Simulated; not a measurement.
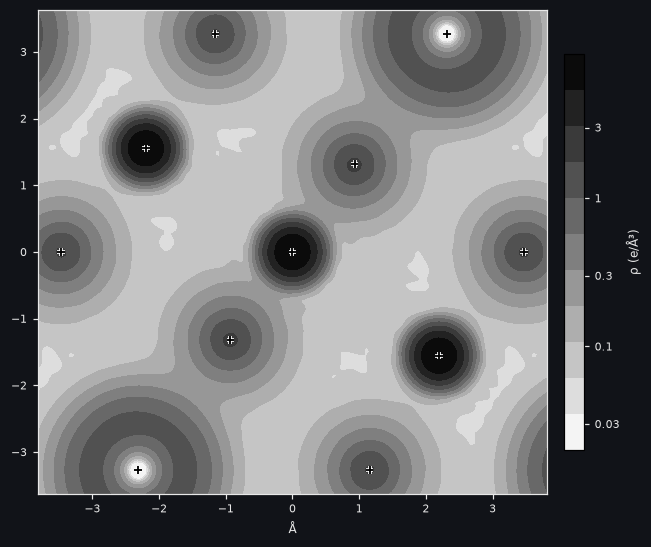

The valence electron density on a plane through atoms (crosses mark nuclei in the plane).

Computed with DFT PBE, scalar-relativistic, plane waves, PAW.

Candidates:
A. BP, a = 4.55 Å, b = 4.55 Å, c = 4.55 Å, α = 90.00°, β = 90.00°, γ = 90.00°. Space group F-43m; a cell that goes back to a database of computed crystals (as listed there, or changed since), not necessarily the ambient phase.
B. CsLi₁₅H₁₆ (cell charge −1, with a compensating background) (cell with a defect), a = 6.94 Å, b = 6.94 Å, c = 6.94 Å, α = 109.47°, β = 109.47°, γ = 109.47°. The program warned that a starting moment wasn't kept; spin-polarised.

**Which system is this?**

Candidate B: CsLi₁₅H₁₆ on the (001) plane of the calculation cell, which holds Cs, Li and H. Li–H (1.61 Å): ρ at the midpoint is about 0.24 e/Å³. Cs–H (2.40 Å): ρ is about 0.42 e/Å³ halfway.

Wall times: PBE cell relaxation (2 atoms), 1.9 s on 4 threads of Intel Xeon 6975P-C (Granite Rapids); PBE relaxation (32 atoms), 8.2 s on 4 threads of Arm Neoverse V1. The times give a sense of scale, and aren't a controlled comparison. The hosts were shared with other jobs. The program was a development build.
